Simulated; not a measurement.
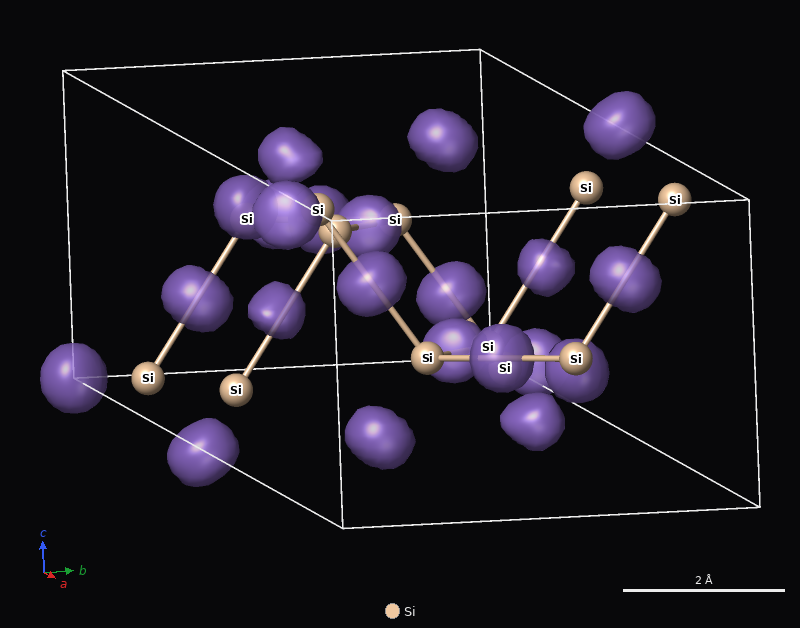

Figure. Si. Isosurface of the ELF at 0.9 (purple), seen slightly off an axis. Core shells and regions of very low density are left out. Sticks mark near contacts.

Space group P2₁/c; a point of a scan over the structure, not its minimum; not relaxed (largest force 1.1 eV/Å); PAW files of the earlier set (soft_1).

The calculation used DFT PBEsol, scalar-relativistic, plane waves, PAW.

Core electrons are frozen (PAW), and the valence fields are smoothed inside the atomic spheres.

### Where are the electrons localised?

The ELF exceeds this value in 22 regions between bonded Si–Si atoms, counted in one cell of 12 atoms. Regions shared between cells count once.

Values along some short contacts:
Si–Si (2.35 Å): the ELF peaks at about 0.95 between the atoms.

Run time: the PBEsol single point behind this (12 atoms in its input) took 39 s of wall time on 2 threads of Arm Neoverse N1, with a peak memory of 0.64 GiB. The host was shared with other jobs. The program was a development build.
